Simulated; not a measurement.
## TiO₂: 8 runs along one coordinate

System: TiO₂ (6 atoms in the cell).
Method: DFT PBE, scalar-relativistic, plane waves, PAW, no spin polarisation.

The 8 runs differ only in the geometry, by a strain of the cell at fixed fractional positions. Against run 5, the strain is εxy = η. The structure derives from an entry of the Crystallography Open Database.

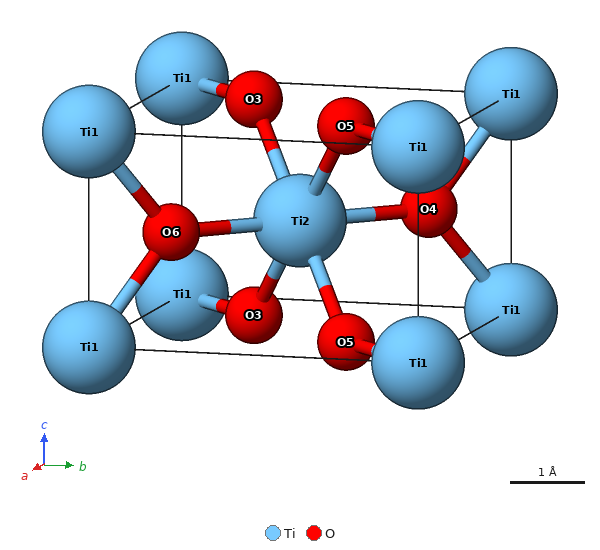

Figure 1. The structure of run 5 (ball-and-stick view of the cell of the calculation, seen slightly off an axis; atoms are numbered from 1 in the order of the input).

### Input of run 5
```yaml
crystal:
  lattice:
    - [4.6430645122, 0.0174114919, 0.0]
    - [0.0174114919, 4.6430645122, 0.0]
    - [0.0, 0.0, 2.964024399]
  atoms:
    - { symbol: Ti, position: [0.0, 0.0, 0.0] }
    - { symbol: Ti, position: [0.5, 0.5, 0.5] }
    - { symbol: O, position: [0.3051105247, 0.3051105247, 0.0] }
    - { symbol: O, position: [0.1948894753, 0.8051105247, 0.5] }
    - { symbol: O, position: [0.6948894753, 0.6948894753, 0.0] }
    - { symbol: O, position: [0.8051105247, 0.1948894753, 0.5] }
basis:
  ecutwfc: 420
kpoints:
  mp_grid: { grid: [6, 6, 10] }
hamiltonian:
  xc: pbe
scf:
  occupations: { method: gaussian, width: 0.05 }
output:
  forces: true
  stress: true
  eigenvalues: true
```

Command:
```bash
dft run input.yaml --threads 1 --pin off --max-ram 2560MiB --backend cpu --events-out ev --progress --plain --runs-dir out
```

Run 3 differs from it as follows:
```diff
-    - [4.6430645122, 0.0174114919, 0.0]
-    - [0.0174114919, 4.6430645122, 0.0]
+    - [4.6430645122, 0.0058038306, 0.0]
+    - [0.0058038306, 4.6430645122, 0.0]
```

### Results, with one run withheld

```csv
run,strain parameter η (%),"free energy per atom, from the lowest run given (meV)",pressure (GPa),gap on the mesh (eV)
1,−1.3750,2.64,0.12,1.86
2,−0.8750,0.52,0.04,1.86
3,−0.2500,?,?,?
4,−0.1250,0.00,0.02,1.86
5,0.0000,0.22,0.03,1.86
6,0.2500,0.92,0.05,1.86
7,0.3750,1.41,0.07,1.86
8,0.5000,1.98,0.09,1.86
```

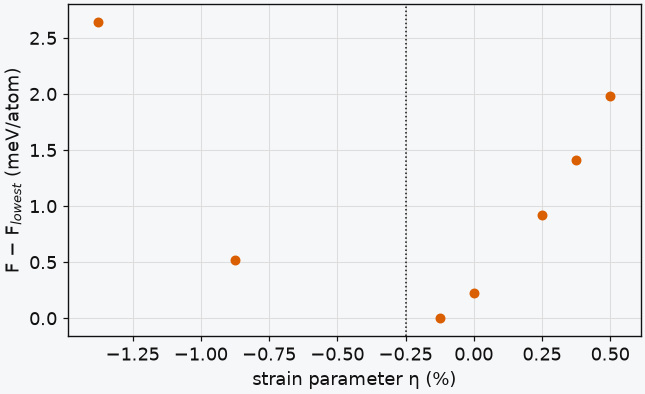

Figure 2. Free energy per atom of the runs given; the dotted line marks run 3.

Fit the runs given and predict run 3.

A cubic polynomial in the coordinate, fitted to the 7 runs given, misses them by under 0.01 meV per atom. With x = η + 0.1786, it reads F = −0.069739 + 1.1161 x + 2.8126 x² − 0.010988 x³ (meV per atom). At run 3 it gives −0.14 meV per atom, and the run itself gives −0.14. The fit has its minimum at η = −0.3768 %.

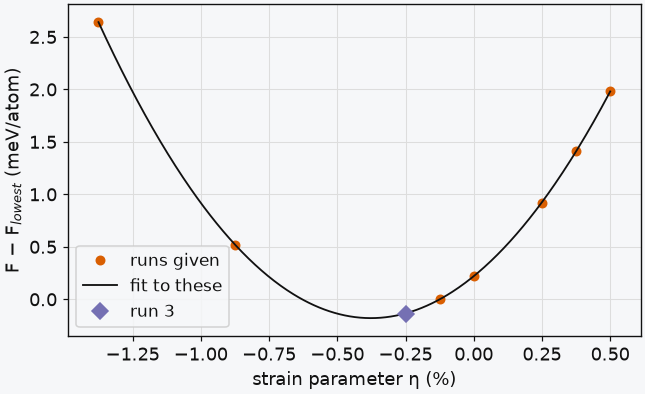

Figure 3. The fit and the withheld run.

### Output, shortened to warnings, some set-up lines, iterations and results (run 3)
```
Basis set: ecut = 420 eV, 1241 PW (Γ), exchange–correlation on 64×64×40 points (8 copies of the dense FFT grid, shifted against one another)
Symmetry: 8 space group operations
k-points: 78 of 360
Initial density: superposition of atomic densities (neutral atoms: chi_scale 0, normalization atom), corrected by the library's trained network
[...]
SCF iter   1: F=—  HF=-7277.303940 eV  |F-HF|=—  |Δ(HF+E_count)|=         —  Δρ=2.28e-3  dr2=2.20e-3  ethr=1.77e-3  ⟨swp⟩=4.8  Hψ=9348  notcnv=0
SCF iter   2: F=—  HF=-7277.304624 eV  |F-HF|=—  |Δ(HF+E_count)|=   6.84e-4  Δρ=1.41e-3  dr2=7.15e-4  ethr=4.59e-6  ⟨swp⟩=2.6  Hψ=4460  notcnv=0
SCF iter   3: F=—  HF=-7277.304806 eV  |F-HF|=—  |Δ(HF+E_count)|=   1.83e-4  Δρ=6.81e-4  dr2=1.50e-4  ethr=1.49e-6  ⟨swp⟩=2.0  Hψ=3092  notcnv=0
SCF iter   4: F=—  HF=-7277.304981 eV  |F-HF|=—  |Δ(HF+E_count)|=   1.75e-4  Δρ=2.45e-4  dr2=2.52e-5  ethr=3.12e-7  ⟨swp⟩=2.6  Hψ=3577  notcnv=0
SCF iter   5: F=—  HF=-7277.305039 eV  |F-HF|=—  |Δ(HF+E_count)|=   5.73e-5  Δρ=5.14e-5  dr2=1.73e-6  ethr=5.25e-8  ⟨swp⟩=2.0  Hψ=3213  notcnv=0
SCF iter   6: F=—  HF=-7277.305040 eV  |F-HF|=—  |Δ(HF+E_count)|=   7.84e-7  Δρ=2.27e-5  dr2=3.90e-7  ethr=3.60e-9  ⟨swp⟩=2.0  Hψ=3445  notcnv=0
SCF iter   7: F=-7277.305040 eV  HF=-7277.305040 eV  |F-HF|=2.79e-9  |Δ(HF+E_count)|=   1.38e-8  Δρ=8.64e-6  dr2=4.89e-8  ethr=2.08e-10  ⟨swp⟩=7.6  Hψ=9447  notcnv=0
SCF 1 converged in 7 iterations: F = -7277.305040 eV  dr2 = 4.89e-8
SCF converged after 7 iterations
Free energy (F): -7277.305040 eV
Harris-Foulkes:  -7277.305040 eV  (|F-HF|=2.79e-9)
Internal energy: -7277.305040 eV  (E = F + TS)
E sigma→0 (E₀):  -7277.305040 eV
Fermi energy:    9.692213 eV
--- Per-component energies (eV) ---
  E_band       = -406.834729
  E_kinetic    = 1244.038827
  E_local      = -3130.203256  (includes V_loc(G=0)·N_el)
  E_nonlocal   = 196.262977
  E_hartree    = 1190.607263
  E_xc         = -492.100573
  E_vxc        = -623.173083  (∫ρ·V_xc dr)
  E_paw        = -2721.454076  (= ΣΔE_a)
  E_vpaw       = -474.980686  (= ΣTr[D̂ρ^β])
  E_aug_tail   = 0.010239  (compensation charges beyond the density's cutoff)
  E_ewald      = -3564.466440
  E_smearing   = -0.000000  (= −TS)
  E_closure    = -0.000000  (closes the sum)
  Σ components = -7277.305040   (vs F -7277.305040, Δ=0.00e0)
--- Forces (eV/Å), atoms counted from 1 ---
  atom   1  Ti     0.00000000    -0.00000000     0.00000000
  atom   2  Ti     0.00000000     0.00000000     0.00000000
  atom   3  O     -0.00004346    -0.00004346     0.00000000
  atom   4  O     -0.00295143     0.00295143     0.00000000
  atom   5  O      0.00004346     0.00004346     0.00000000
  atom   6  O      0.00295143    -0.00295143     0.00000000
  max |Σ_I F_I| component: 0.00e0 eV/Å
--- Stress (GPa, compression-positive) ---
        0.025230      -0.530225       0.000000
       -0.530225       0.025230       0.000000
        0.000000       0.000000      -0.010487
  P = ⅓ Tr σ = 0.0133 GPa (0.133 kbar)
```

Time and hardware: 8 timed runs behind this (PBE single point; inputs of 6 atoms) took 7.7 to 11 s of wall time each (median 8.1 s), on one thread of AMD EPYC 7R43 (Zen 3). The hosts were shared, and the program was a development build.
